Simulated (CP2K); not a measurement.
**A series of single points on Sn2Pt**

System: Sn2Pt (Fm-3m, 3 atoms in the cell).
Method: Kohn-Sham DFT of a periodic cell, PBEsol, GTH-PBE with UZH-TZVP basis, no spin polarisation (CP2K 2026.2).

The 6 runs differ only in the geometry, by an even scaling of the cell at fixed fractional positions. The structure derives from an entry of the Crystallography Open Database.

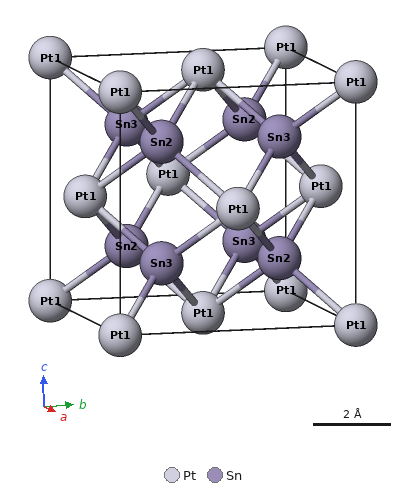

Figure 1. The structure of run 4 (ball-and-stick view of the cell 4 times as large as that of the calculation, set on its symmetry axes, seen slightly off an axis; atoms are numbered from 1 in the order of the input). An atom can appear more than once, as a periodic image.

**Input of run 4**
```
&GLOBAL
  PROJECT sn2pt_eos
  RUN_TYPE ENERGY_FORCE
  PRINT_LEVEL LOW
&END GLOBAL
&FORCE_EVAL
  METHOD QS
  STRESS_TENSOR ANALYTICAL
  &DFT
    BASIS_SET_FILE_NAME BASIS_MOLOPT_UZH
    POTENTIAL_FILE_NAME POTENTIAL_UZH
    WFN_RESTART_FILE_NAME previous-RESTART.kp
    &MGRID
      CUTOFF 450
      REL_CUTOFF 60
      NGRIDS 5
    &END MGRID
    &QS
      METHOD GPW
      EPS_DEFAULT 1.0E-9
    &END QS
    &KPOINTS
      SCHEME MONKHORST-PACK 7 7 7
      GAMMA_CENTERED T
      SYMMETRY T
      SYMMETRY_BACKEND SPGLIB
    &END KPOINTS
    &SCF
      SCF_GUESS RESTART
      EPS_SCF 1.0E-6
      MAX_SCF 100
      ADDED_MOS 15
      CHOLESKY OFF
      EPS_EIGVAL 1.0E-7
      &DIAGONALIZATION ON
        ALGORITHM STANDARD
      &END DIAGONALIZATION
      &MIXING ON
        METHOD BROYDEN_MIXING
        ALPHA 0.4
        BETA 1.5
        NBUFFER 8
      &END MIXING
      &SMEAR ON
        METHOD FERMI_DIRAC
        ELECTRONIC_TEMPERATURE [K] 1160.452
      &END SMEAR
    &END SCF
    &XC
      &XC_FUNCTIONAL
        &GGA_X_PBE_SOL
        &END GGA_X_PBE_SOL
        &GGA_C_PBE_SOL
        &END GGA_C_PBE_SOL
      &END XC_FUNCTIONAL
    &END XC
    &PRINT
      &KPOINTS ON
      &END KPOINTS
      &MULLIKEN ON
      &END MULLIKEN
      &MO ON
        ENERGIES T
        OCCUPATION_NUMBERS T
        &EACH
          QS_SCF 0
        &END EACH
        ADD_LAST NUMERIC
      &END MO
    &END PRINT
  &END DFT
  &SUBSYS
    &CELL
      A 4.5732491053 0.0000000000 0.0000000000
      B 2.2866245527 3.9605499030 0.0000000000
      C 2.2866245527 1.3201833010 3.7340422582
      PERIODIC XYZ
    &END CELL
    &COORD
      SCALED
      Pt  0.0000000000 0.0000000000 0.0000000000
      Sn  0.7500000000 0.7500000000 0.7500000000
      Sn  0.2500000000 0.2500000000 0.2500000000
    &END COORD
    &KIND Pt
      BASIS_SET TZVP-MOLOPT-PBE-GTH-q18
      POTENTIAL GTH-PBE-q18
    &END KIND
    &KIND Sn
      BASIS_SET TZVP-MOLOPT-PBE-GTH-q4
      POTENTIAL GTH-PBE-q4
    &END KIND
    &PRINT
      &ATOMIC_COORDINATES ON
      &END ATOMIC_COORDINATES
      &CELL ON
      &END CELL
      &SYMMETRY ON
      &END SYMMETRY
    &END PRINT
  &END SUBSYS
  &PRINT
    &FORCES ON
    &END FORCES
    &STRESS_TENSOR ON
    &END STRESS_TENSOR
  &END PRINT
&END FORCE_EVAL
```

Command:
```bash
OMP_NUM_THREADS=1 cp2k.psmp -i sn2pt_eos.inp -o sn2pt_eos.out
```

Run 3 differs from it as follows:
```diff
-      A 4.5732491053 0.0000000000 0.0000000000
-      B 2.2866245527 3.9605499030 0.0000000000
-      C 2.2866245527 1.3201833010 3.7340422582
+      A 4.5126691365 0.0000000000 0.0000000000
+      B 2.2563345683 3.9080861110 0.0000000000
+      C 2.2563345683 1.3026953703 3.6845789208
```

**Results, with one run withheld**

| run | volume per atom (Å³) | free energy per atom, from the lowest run given (meV) | pressure (GPa) |
| --- | --- | --- | --- |
| 1 | 20.776 | 109.88 | 15.29 |
| 2 | 21.218 | 72.49 | 11.93 |
| 3 | 21.660 | ? | ? |
| 4 | 22.544 | 9.20 | 3.79 |
| 5 | 22.986 | 1.78 | 1.63 |
| 6 | 23.428 | 0.00 | −0.30 |

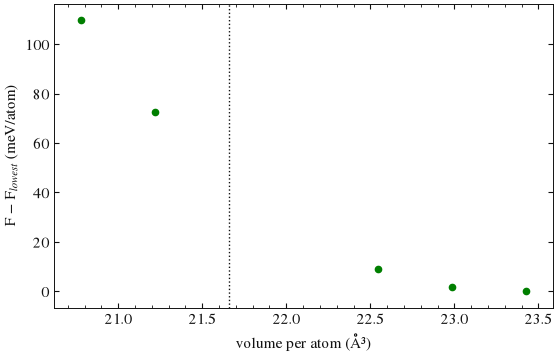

Figure 2. Free energy per atom of the runs given; the dotted line marks run 3.

Estimate the energy of run 3 from the others.

A cubic polynomial in V^(−2/3) (the Birch–Murnaghan form), fitted to the 5 runs given, misses them by at most 0.02 meV per atom. With x = V^(−2/3) − 0.12679 Å⁻², it reads F = 21.174 + 9734.6 x + 1.1263e+06 x² + 2.563e+06 x³ (meV per atom). At run 3 it gives 43.82 meV per atom, and the run itself gives 43.73. The slope of the fit gives a pressure −dF/dV of 8.92 GPa there, and the run prints 8.91 GPa. The fit has its minimum at 23.351 Å³ per atom, where V d²F/dV² gives 99.8 GPa: the bulk modulus at this level, since symmetry fixes the shape and the positions.

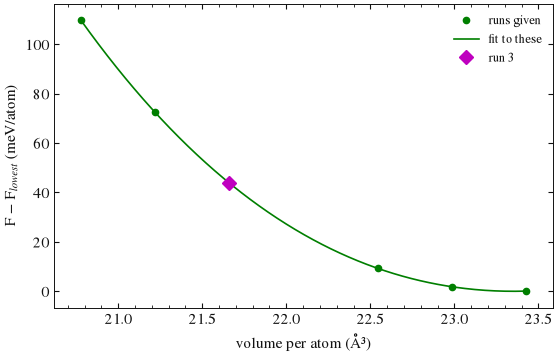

Figure 3. The fit and the withheld run.

**Some lines of the output (run 3)**
```
[...]
 CELL| Volume [angstrom^3]:                                            64.980864
 CELL_REF| Volume [angstrom^3]:                                        64.980864
                        Smear method:                                FERMI_DIRAC
  Step     Update method      Time    Convergence         Total energy    Change
  Fermi energy:                                                 0.31917811432678
  Total energy:                                              -127.09824255172167
  Total energy (extrapolated to T->0):                       -127.09749316624853
 MO| E(Fermi):            0.319178 a.u.          8.685278 eV
```

Notes: Spin–orbit coupling is left out, which matters for Pt.

Cost: 6 timed runs behind this (PBEsol single point; inputs of 3 atoms) needed 56 to 70 s of wall time each (median 59 s), on one thread of Intel Xeon Platinum 8259CL (Skylake/Cascade Lake). The hosts were shared, so the times are rough.
